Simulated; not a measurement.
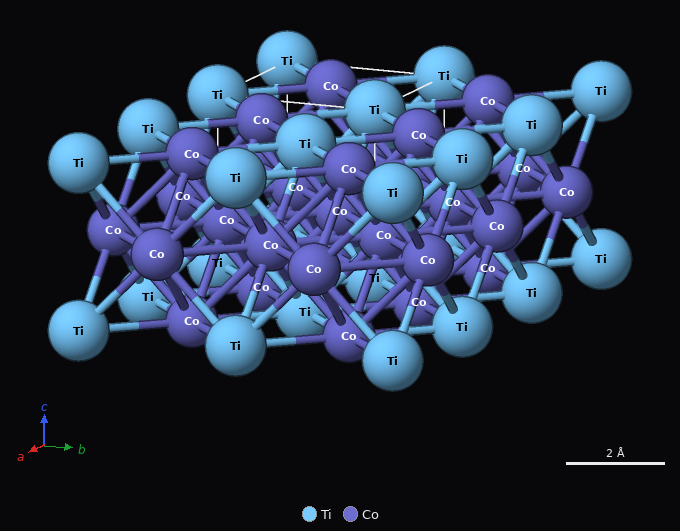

Figure 1. The input geometry (ball-and-stick view of the cell of the calculation, repeated 3 × 2 × 1, seen slightly off an axis).

# Run report: TiCo3, single-point calculation

The run: single-point calculation of TiCo3 (Pm-3m, 4 atoms in the cell). Method and program: DFT r2SCAN, scalar-relativistic, plane waves, PAW, spin-polarised.

The structure derives from an entry of the Crystallography Open Database. It belongs to a series of runs on one base structure; here: volume × 0.94. Figures and captions count atoms from 1; the log counts them from 0 in places.

The input
```yaml
crystal:
  lattice:
    - [3.513972277, 0.0, 0.0]
    - [0.0, 3.513972277, 0.0]
    - [0.0, 0.0, 3.513972277]
  atoms:
    - { symbol: Ti, position: [0.0, 0.0, 0.0], spin: -0.7 }
    - { symbol: Co, position: [0.0, 0.5, 0.5], spin: 1.46 }
    - { symbol: Co, position: [0.5, 0.0, 0.5], spin: 1.46 }
    - { symbol: Co, position: [0.5, 0.5, 0.0], spin: 1.46 }
basis:
  ecutwfc: 500
kpoints:
  mp_grid: { grid: [12, 12, 12] }
hamiltonian:
  xc: r2scan
scf:
  occupations: { method: gaussian, width: 0.1 }
output:
  forces: true
  stress: true
  eigenvalues: true
  populations: true
magnetization:
  spin_polarized: true
```

Launched with:
```bash
dft run input.yaml --threads 1 --pin off --max-ram 2560MiB --backend cpu --events-out ev --progress --plain --runs-dir out
```

Log
```
Engine: dft, x86_64-unknown-linux-gnu
Pseudopotentials: kind: paw
Pseudopotential: Ti, paw, valence charge 12, recommended cutoff 500 eV (meta_gga), Ti.paw
Pseudopotential: Co, paw, valence charge 17, recommended cutoff 500 eV (meta_gga), Co.paw
Functional definition: r2SCAN
  parameter k0 = 0.174
  parameter k1 = 0.065
  parameter a1 = 4.9479
  exchange = r2scan_x(k0 = k0, k1 = k1, a1 = a1)
  correlation = r2scan_c
Crystal: 4 atoms, lattice volume = 43.391 Å³
Basis set: ecut = 500 eV, 1141 PW (Γ), exchange–correlation on 108×108×108 points (64 copies of the dense FFT grid, shifted against one another)
Bands: 41, of which v1, the nominal top of the filled ones, is band 32 counted from 1 (31 counted from 0)
Symmetry: 48 space group operations
Space group: Pm-3m (ITA 221), of the structure as read, at distance tolerance 3.5e-5 Å
Magnetic group: BNS 221.92 (UNI 1594), of the structure as read, at distance tolerance 3.5e-5 Å
k-points: 84 of 1728
Non-local potential: Ti, projectors of the file, l = 0: 3, l = 1: 2, l = 2: 3, l = 3: 1
Non-local potential: Co, projectors of the file, l = 0: 3, l = 1: 2, l = 2: 3, l = 3: 1
PAW form: soft (Blöchl's): semilocal exchange-correlation on the pseudo side does not see the compensation charge
PAW frozen core: Ti, regenerated for the run's functional (the file was generated under x = pbe(κ = 0.804, μ = 0.2195149727645171), c = pbe(β = 0.06672455060314922))
PAW frozen core: Co, regenerated for the run's functional (the file was generated under x = pbe(κ = 0.804, μ = 0.2195149727645171), c = pbe(β = 0.06672455060314922))
PAW one-centre angular grid: Ti, 590 points (default); XC on 160 Gauss nodes
PAW one-centre angular grid: Co, 590 points (default); XC on 160 Gauss nodes
Initial density: superposition of atomic densities (chi_scale 0.1, normalization cell)
Starting moments: Σ|m| = 5.08 μB on 4 of 4 sites
Initial wavefunctions: pseudopotential atomic-orbital guess
Functional: x = r2scan, c = r2scan; τ floored in thin density (d = 2e-4 eV/Å³)
SCF iter   1: F=—  HF=-17897.588571 eV  |F-HF|=—  |Δ(HF+E_count)|=         —  Δρ=6.88e-2 (↑5.23e-2 ↓6.88e-2)  dr2=3.77e0  dr2_τ=3.18e-2  dr2_m=8.21e-2  M=3.047 μB ∫|m|=4.592 μB  β_m=1.00  ethr=3.10e-3  ⟨swp⟩=5.5  Hψ=21384  notcnv=0
Mixer restart at iter 1: flushing history
preconditioner: auto → Kerker (q_TF=auto, 2.903 Å⁻¹)  [metal: Δε(μ)=0.002 eV  Ē_g=6.692 eV  σ=0.100 eV  W_gap=0.01  n_scr=18 (ndim 8)  ℏωp=31.4 eV  f_vac=0.000  D(μ)=3.37/eV (n_scr^D=32)]
spin=Collinear: Kerker preconditioning applied to the charge; magnetization (m = ρ↑ − ρ↓) channel mixes plain (no charge-response kernel on spin).
SCF iter   2: F=—  HF=-17896.721240 eV  |F-HF|=—  |Δ(HF+E_count)|=   8.67e-1  Δρ=2.67e-2 (↑2.06e-2 ↓2.67e-2)  dr2=8.37e-1  dr2_τ=2.54e-2  dr2_m=2.45e-2  M=2.929 μB ∫|m|=4.806 μB  β_m=1.00  ethr=3.10e-3  ⟨swp⟩=2.4  Hψ=11952  notcnv=0  defer=267  κ⁻¹=1.0e0(r=1)
SCF iter   3: F=—  HF=-17897.807864 eV  |F-HF|=—  |Δ(HF+E_count)|=    1.09e0  Δρ=1.82e-2 (↑1.71e-2 ↓1.82e-2)  dr2=5.36e-1  dr2_τ=1.79e-3  dr2_m=1.59e-3  M=2.862 μB ∫|m|=4.873 μB  β_m=1.00  ethr=1.33e-3  ⟨swp⟩=2.2  Hψ=8584  notcnv=0  defer=267  κ⁻¹=3.6e-2(r=2)
SCF iter   4: F=—  HF=-17899.070694 eV  |F-HF|=—  |Δ(HF+E_count)|=    1.26e0  Δρ=1.14e-2 (↑1.14e-2 ↓1.04e-2)  dr2=2.35e-1  dr2_τ=3.51e-4  dr2_m=5.41e-4  M=2.852 μB ∫|m|=4.873 μB  β_m=1.00  ethr=8.51e-4  ⟨swp⟩=3.0  Hψ=11236  notcnv=0  defer=271  κ⁻¹=1.6e-2(r=3)
SCF iter   5: F=—  HF=-17899.582140 eV  |F-HF|=—  |Δ(HF+E_count)|=         —  Δρ=6.35e-3 (↑5.41e-3 ↓6.35e-3)  dr2=5.87e-2  dr2_τ=6.52e-4  dr2_m=4.45e-4  M=2.823 μB ∫|m|=4.807 μB  β_m=1.00  ethr=3.73e-4  ⟨swp⟩=2.5  Hψ=12213  notcnv=0  defer=277
Mixer restart at iter 5: flushing history
SCF iter   6: F=—  HF=-17899.578578 eV  |F-HF|=—  |Δ(HF+E_count)|=   3.56e-3  Δρ=4.76e-3 (↑4.76e-3 ↓4.69e-3)  dr2=3.72e-2  dr2_τ=3.02e-4  dr2_m=3.64e-5  M=2.820 μB ∫|m|=4.816 μB  β_m=1.00  ethr=9.32e-5  ⟨swp⟩=2.0  Hψ=8312  notcnv=0  defer=283  κ⁻¹=1.0e0(r=1)
SCF iter   7: F=—  HF=-17899.580799 eV  |F-HF|=—  |Δ(HF+E_count)|=   2.22e-3  Δρ=2.45e-3 (↑1.95e-3 ↓2.45e-3)  dr2=3.69e-3  dr2_τ=6.08e-5  dr2_m=6.71e-5  M=2.819 μB ∫|m|=4.853 μB  β_m=1.00  ethr=5.90e-5  ⟨swp⟩=2.0  Hψ=11309  notcnv=0  defer=283  κ⁻¹=2.1e-2(r=2)
SCF iter   8: F=—  HF=-17899.583304 eV  |F-HF|=—  |Δ(HF+E_count)|=   2.51e-3  Δρ=2.32e-3 (↑1.87e-3 ↓2.32e-3)  dr2=3.39e-3  dr2_τ=8.18e-5  dr2_m=3.32e-5  M=2.821 μB ∫|m|=4.858 μB  β_m=1.00  ethr=5.86e-6  ⟨swp⟩=1.0  Hψ=6904  notcnv=0  defer=283  κ⁻¹=1.9e-3(r=3)
SCF iter   9: F=—  HF=-17899.587002 eV  |F-HF|=—  |Δ(HF+E_count)|=   3.70e-3  Δρ=1.05e-3 (↑1.01e-3 ↓1.05e-3)  dr2=8.64e-4  dr2_τ=2.17e-5  dr2_m=4.47e-6  M=2.824 μB ∫|m|=4.867 μB  β_m=1.00  ethr=5.37e-6  ⟨swp⟩=2.1  Hψ=11560  notcnv=0  defer=283  κ⁻¹=1.6e-3(r=4)
SCF iter  10: F=—  HF=-17899.587611 eV  |F-HF|=—  |Δ(HF+E_count)|=   6.09e-4  Δρ=7.11e-4 (↑5.82e-4 ↓7.11e-4)  dr2=2.96e-4  dr2_τ=4.71e-6  dr2_m=6.36e-6  M=2.826 μB ∫|m|=4.879 μB  β_m=1.00  ethr=1.37e-6  ⟨swp⟩=2.0  Hψ=13399  notcnv=0  defer=283  κ⁻¹=2.3e-4(r=5)
SCF iter  11: F=—  HF=-17899.588205 eV  |F-HF|=—  |Δ(HF+E_count)|=   5.94e-4  Δρ=2.31e-4 (↑1.82e-4 ↓2.31e-4)  dr2=3.36e-5  dr2_τ=6.38e-7  dr2_m=5.12e-7  M=2.825 μB ∫|m|=4.874 μB  β_m=1.00  ethr=4.70e-7  ⟨swp⟩=2.0  Hψ=12197  notcnv=0  defer=283  κ⁻¹=5.2e-5(r=6)
SCF iter  12: F=—  HF=-17899.588236 eV  |F-HF|=—  |Δ(HF+E_count)|=   3.14e-5  Δρ=1.12e-4 (↑1.03e-4 ↓1.12e-4)  dr2=8.13e-6  dr2_τ=1.60e-7  dr2_m=6.56e-8  M=2.825 μB ∫|m|=4.873 μB  β_m=1.00  ethr=5.33e-8  ⟨swp⟩=2.0  Hψ=12185  notcnv=0  defer=283  κ⁻¹=2.5e-5(r=7)
SCF iter  13: F=—  HF=-17899.588253 eV  |F-HF|=—  |Δ(HF+E_count)|=   1.67e-5  Δρ=6.03e-5 (↑4.53e-5 ↓6.03e-5)  dr2=3.36e-6  dr2_τ=3.31e-8  dr2_m=8.04e-8  M=2.825 μB ∫|m|=4.873 μB  β_m=1.00  ethr=1.29e-8  ⟨swp⟩=2.0  Hψ=11103  notcnv=0  defer=283  κ⁻¹=7.0e-6(r=8)
SCF iter  14: F=—  HF=-17899.588256 eV  |F-HF|=—  |Δ(HF+E_count)|=   3.60e-6  Δρ=4.97e-5 (↑4.97e-5 ↓4.60e-5)  dr2=2.35e-6  dr2_τ=1.11e-8  dr2_m=1.06e-8  M=2.825 μB ∫|m|=4.873 μB  β_m=1.00  ethr=5.33e-9  ⟨swp⟩=2.0  Hψ=10050  notcnv=0  defer=283  κ⁻¹=2.0e-6(r=8)
SCF iter  15: F=—  HF=-17899.588256 eV  |F-HF|=—  |Δ(HF+E_count)|=   1.31e-7  Δρ=3.05e-5 (↑3.05e-5 ↓2.87e-5)  dr2=8.32e-7  dr2_τ=6.06e-9  dr2_m=8.98e-9  M=2.825 μB ∫|m|=4.873 μB  β_m=1.00  ethr=3.73e-9  ⟨swp⟩=1.0  Hψ=6892  notcnv=0  defer=283  κ⁻¹=1.2e-5(r=8)
SCF iter  16: F=—  HF=-17899.588257 eV  |F-HF|=—  |Δ(HF+E_count)|=   8.63e-8  Δρ=1.16e-5 (↑7.91e-6 ↓1.16e-5)  dr2=6.78e-8  dr2_τ=2.58e-9  dr2_m=8.30e-9  M=2.825 μB ∫|m|=4.873 μB  β_m=1.00  ethr=1.32e-9  ⟨swp⟩=2.3  Hψ=10136  notcnv=0  defer=283  κ⁻¹=2.0e-6(r=8)
SCF iter  17: F=—  HF=-17899.588257 eV  |F-HF|=—  |Δ(HF+E_count)|=   8.70e-8  Δρ=4.94e-6 (↑4.94e-6 ↓4.10e-6)  dr2=6.22e-9  dr2_τ=2.53e-10  dr2_m=2.55e-9  M=2.825 μB ∫|m|=4.873 μB  β_m=1.00  ethr=1.08e-10  ⟨swp⟩=2.0  Hψ=11444  notcnv=0  defer=283  κ⁻¹=6.9e-6(r=8)
SCF iter  18: F=—  HF=-17899.588257 eV  |F-HF|=—  |Δ(HF+E_count)|=   1.55e-8  Δρ=2.83e-6 (↑1.92e-6 ↓2.83e-6)  dr2=4.04e-9  dr2_τ=5.75e-11  dr2_m=2.66e-10  M=2.825 μB ∫|m|=4.873 μB  β_m=1.00  ethr=9.87e-12  ⟨swp⟩=2.0  Hψ=12187  notcnv=0  defer=283  κ⁻¹=3.8e-6(r=8)
SCF iter  19: F=-17899.588257 eV  HF=-17899.588257 eV  |F-HF|=3.02e-8  |Δ(HF+E_count)|=   2.54e-8  Δρ=5.78e-6 (↑4.05e-6 ↓5.78e-6)  dr2=3.88e-8  dr2_τ=1.48e-10  dr2_m=3.44e-10  M=2.825 μB ∫|m|=4.873 μB  ethr=6.41e-12  ⟨swp⟩=7.2  Hψ=20918  notcnv=0
SCF 1 converged in 19 iterations: F = -17899.588257 eV  dr2 = 3.88e-8
  greatest PAW one-centre occupation: 1.003 electrons in one spin orbital (limit 2), on the Co atom at site 3 (counted from 0), in its partial waves of l = 1
```

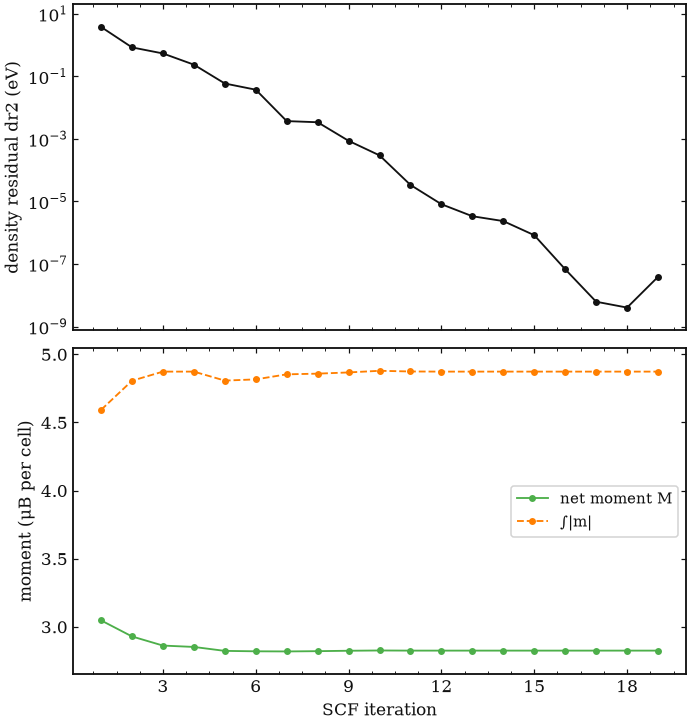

Figure 2. Convergence of the self-consistent field: density residual dr2 and magnetic moment against the SCF iteration. The residual comes down, with one marked jump up, by a factor of about 10, at step 19. The net moment goes from 3.0 to 2.8 μB per cell.

```
this state was not tested for a lower state beside it, because the mixer in use, unlike msr1, does not test its closes by its own steps (another_mixer; see scf.mixing.algorithm and scf.lower_state_search)
SCF converged after 19 iterations
Magnetization: 2.8251 μB (32.9126 up, 30.0874 down)
Absolute magnetization: 4.8762 μB (∫|ρ↑−ρ↓|, with the PAW one-centre terms)
Spin contamination: 0.3665 ħ² per cell (⟨S²⟩ above its minimum at these occupations)
Per-site moments (μB) at R_I (Å): [(-0.5431437680594108, 1.0249608707118962), (1.270494479903754, 1.0249608707118962), (1.270494479903753, 1.0249608707118962), (1.2704944799037543, 1.0249608707118962)]
Free energy (F): -17899.588257 eV
Harris-Foulkes:  -17899.588257 eV  (|F-HF|=3.02e-8)
Internal energy: -17899.572584 eV  (E = F + TS)
E sigma→0 (E₀):  -17899.580420 eV
Entropy (-TS):   -0.015672 eV (-3.918 meV/atom)
Fermi energy:    19.675980 eV
--- Per-component energies (eV) ---
  E_band       = -851.326516
  E_kinetic    = 1653.247153
  E_local      = -9238.806723  (includes V_loc(G=0)·N_el)
  E_nonlocal   = 1374.146196
  E_hartree    = 3923.360689
  E_xc         = -571.507850
  E_vxc        = -831.372763  (∫ρ·V_xc dr)
  E_paw        = -5631.072011  (= ΣΔE_a)
  E_vpaw       = -1709.288038  (= ΣTr[D̂ρ^β])
  E_aug_tail   = 0.000201  (compensation charges beyond the density's cutoff)
  E_vtau       = 54.009823  (kinetic-family band-sum trace: ∫τ·v_τ [+ j·A + Jᵃ·Aᵃ] dr)
  E_ewald      = -9407.801162
  E_core_change = -1.139076  (= ΣΔE_core)
  E_smearing   = -0.015672  (= −TS)
  E_closure    = 0.000000  (closes the sum)
  Σ components = -17899.588257   (vs F -17899.588257, Δ=0.00e0)
--- Forces (eV/Å), atoms counted from 1 ---
  atom   1  Ti    -0.00000000    -0.00000000     0.00000000
  atom   2  Co     0.00000000    -0.00000000     0.00000000
  atom   3  Co     0.00000000    -0.00000000     0.00000000
  atom   4  Co     0.00000000    -0.00000000     0.00000000
  max |Σ_I F_I| component: 1.56e-28 eV/Å
--- Stress (GPa, compression-positive) ---
       14.420461       0.000000       0.000000
        0.000000      14.420461       0.000000
        0.000000       0.000000      14.420461
  P = ⅓ Tr σ = 14.4205 GPa (144.205 kbar)
--- Band table (eV; the first three rows and the last of 168) ---
  k-point 0 ↑: bands = ["-80.0041", "-79.9499", "-79.9499", "-41.9350", "-41.9350", "-41.9350", "-41.7428", "-41.7428", "-41.7428", "-41.6996", "-41.6996", "-41.6996", "-38.9341", "-14.1633", "-14.1633", "-14.1633", "10.6979", "14.0530", "14.0530", "14.2521", "14.9310", "14.9310", "14.9310", "17.2535", "17.2535", "17.2535", "18.0238", "18.0238", "18.5511", "19.1233", "19.1233", "19.1233", "21.8551", "21.8551", "22.8641", "22.8641", "22.8641", "23.2992", "23.2992", "23.2992", "31.4612"]
  k-point 1 ↑: bands = ["-80.0033", "-79.9507", "-79.9499", "-41.9330", "-41.9330", "-41.9318", "-41.7434", "-41.7434", "-41.7429", "-41.7039", "-41.7009", "-41.7009", "-38.9328", "-14.1691", "-14.1636", "-14.1636", "10.7992", "14.0951", "14.1151", "14.2936", "14.9635", "14.9732", "14.9732", "17.2159", "17.2779", "17.2779", "17.9855", "18.0288", "18.5141", "18.9785", "18.9785", "19.1234", "21.5119", "21.8126", "22.4273", "22.4273", "22.8160", "23.2908", "23.8781", "23.8781", "31.5137"]
  k-point 2 ↑: bands = ["-80.0009", "-79.9531", "-79.9499", "-41.9273", "-41.9273", "-41.9226", "-41.7454", "-41.7454", "-41.7435", "-41.7164", "-41.7045", "-41.7045", "-38.9292", "-14.1850", "-14.1644", "-14.1644", "11.0980", "14.2019", "14.2946", "14.4167", "15.0584", "15.0990", "15.0990", "17.1068", "17.3442", "17.3442", "17.8750", "18.0399", "18.4052", "18.6031", "18.6031", "19.1237", "20.6208", "21.6951", "21.9237", "21.9237", "22.7286", "23.2682", "24.7713", "24.7713", "31.3957"]
  k-point 83 ↓: bands = ["-77.9283", "-77.9283", "-77.9283", "-39.9361", "-39.9253", "-39.9253", "-39.9253", "-39.7071", "-39.7071", "-39.7071", "-39.6209", "-39.6209", "-39.6015", "-14.9070", "-14.9070", "-14.9070", "14.6114", "14.6114", "14.6114", "15.4544", "18.4462", "18.4462", "18.4462", "18.4523", "18.4523", "18.7070", "18.7070", "18.7070", "18.7932", "19.6858", "19.6858", "19.6858", "20.9227", "20.9227", "20.9227", "22.1731", "22.1731", "22.1731", "22.7393", "22.7393", "28.6101"]
--- Löwdin populations: 4 sites ---
  site symbol       q [e]    m [muB]
     0     Ti     11.9159    -0.7649
     1     Co     16.7679     1.2741
     2     Co     16.7679     1.2741
     3     Co     16.7679     1.2741
  spilling = 0.012386 (of n_electrons = 63.000000)
```

File populations.tsv
```
# site	symbol	l	j	q_up	q_dn
# orbitals = lowdin
# n_electrons = 63.000000
# spilling = 0.012386
0	Ti	0_3S	-	0.958090	0.956288
0	Ti	0_4S	-	0.483649	0.495720
0	Ti	1_3P	-	2.994749	2.995708
0	Ti	2_3D	-	1.139001	1.892687
1	Co	0_3S	-	0.989541	0.990152
1	Co	0_4S	-	0.437771	0.465428
1	Co	1_3P	-	2.997155	2.997608
1	Co	2_3D	-	4.596545	3.293736
2	Co	0_3S	-	0.989541	0.990152
2	Co	0_4S	-	0.437771	0.465428
2	Co	1_3P	-	2.997155	2.997608
2	Co	2_3D	-	4.596545	3.293736
3	Co	0_3S	-	0.989541	0.990152
3	Co	0_4S	-	0.437771	0.465428
3	Co	1_3P	-	2.997155	2.997608
3	Co	2_3D	-	4.596545	3.293736
```

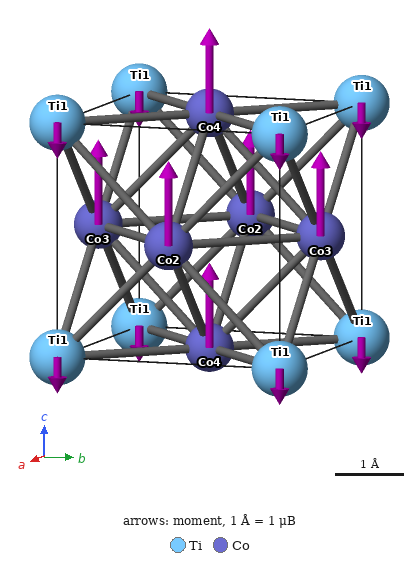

Figure 3. Magnetic moments of the sites as pink arrows (ball-and-stick view of the cell of the calculation, seen slightly off an axis; atoms are numbered from 1 in the order of the input); small moments hardly show. The run is collinear, so the axis drawn is arbitrary. Site moments: all 3 Co atoms (1.27 μB); Ti1 (−0.54 μB). They are counted near the atoms and needn't add up to the moment of the cell.

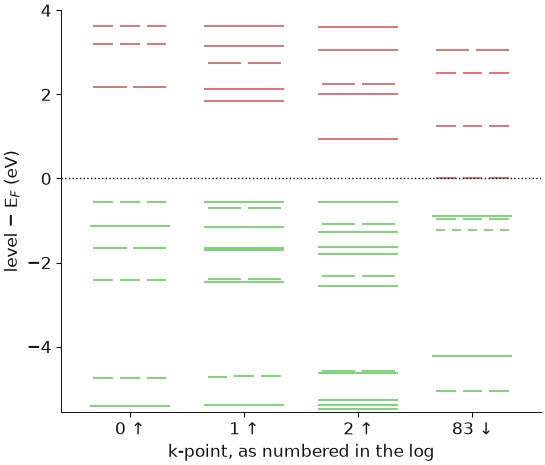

Figure 4. Kohn–Sham levels near the Fermi level (dotted) at the few k-points that the log prints; levels within 0.02 eV of each other stand side by side. The system is metallic on the full mesh.

Summary

| quantity | value |
| --- | --- |
| outcome | converged |
| space group (tolerance 0.01 Å) | Pm-3m (221) |
| electrons treated | 63 |
| free energy | −17899.5883 eV |
| Fermi energy | 19.676 eV |
| gap on the k-point mesh | none (metallic) |
| net moment of the cell | 2.83 μB |
| integrated absolute moment | 4.88 μB |
| pressure | 14.42 GPa |
| largest force (length of the vector) | under 0.001 eV/Å |
| hardware | 1 thread of Intel Xeon @ 2.50GHz (Skylake/Cascade Lake), 192 GiB of memory available, shared host |
| wall time | 1.9 min |
| peak memory | 0.74 GiB |

Remarks

The electronic state found may not be the lowest one. The program warns: no lower state was ruled out. The cell is under a pressure of 14.4 GPa at this level, so it is not at its volume of zero pressure.
